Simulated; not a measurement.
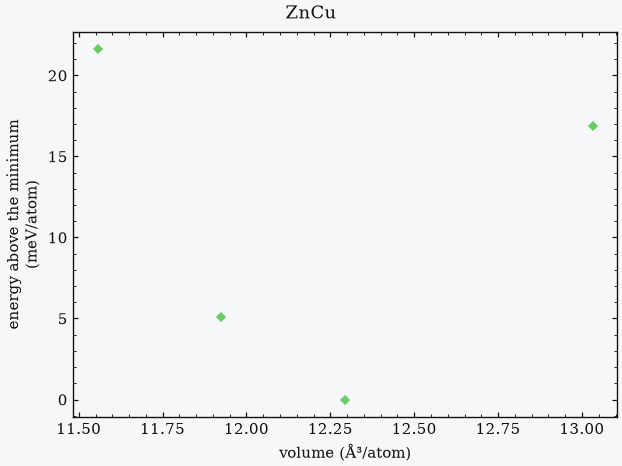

The figure shows the energy above the minimum against volume for ZnCu, space group Pm-3m (No. 221).

The given structure:
```cif
data_structure
_symmetry_space_group_name_H-M 'P 1'
_symmetry_Int_Tables_number 1
_cell_length_a 2.9079
_cell_length_b 2.9079
_cell_length_c 2.9079
_cell_angle_alpha 90.000
_cell_angle_beta 90.000
_cell_angle_gamma 90.000
_cell_volume 24.59
loop_
_atom_site_label
_atom_site_type_symbol
_atom_site_fract_x
_atom_site_fract_y
_atom_site_fract_z
_atom_site_occupancy
Zn1 Zn 0.50000 0.50000 0.50000 1
Cu1 Cu 0.00000 0.00000 0.00000 1
```

How it was computed, with an electronic-structure code: third-order Birch-Murnaghan fit to density functional energies at scaled volumes of the given relaxed cell, shape and atoms relaxed at each volume (as far as symmetry leaves them free); energies count from the fitted minimum; plane waves with PAW datasets, Γ-centred k mesh. Level: PBEsol, no spin polarisation.

```
       setting     value
   wave cutoff    420 eV
        k mesh  14×14×14
   occupations  Gaussian
smearing width    0.1 eV
```

The point at volume 12.663 Å³/atom is left out of the plot. What does the calculation give there?

```tsv
volume (Å³/atom)	energy above the minimum (meV/atom)
12.663	4.5
```

Wall times with 2 atoms in the input, where recorded: PBEsol single point (4 runs), 1.6 to 1.7 s each on one thread of Intel Xeon 6975P-C (Granite Rapids); PBEsol cell relaxation, 19 s on one thread of Arm Neoverse V1. This isn't a like-for-like benchmark. The hosts were shared, so the times are rough. The program was a development build.
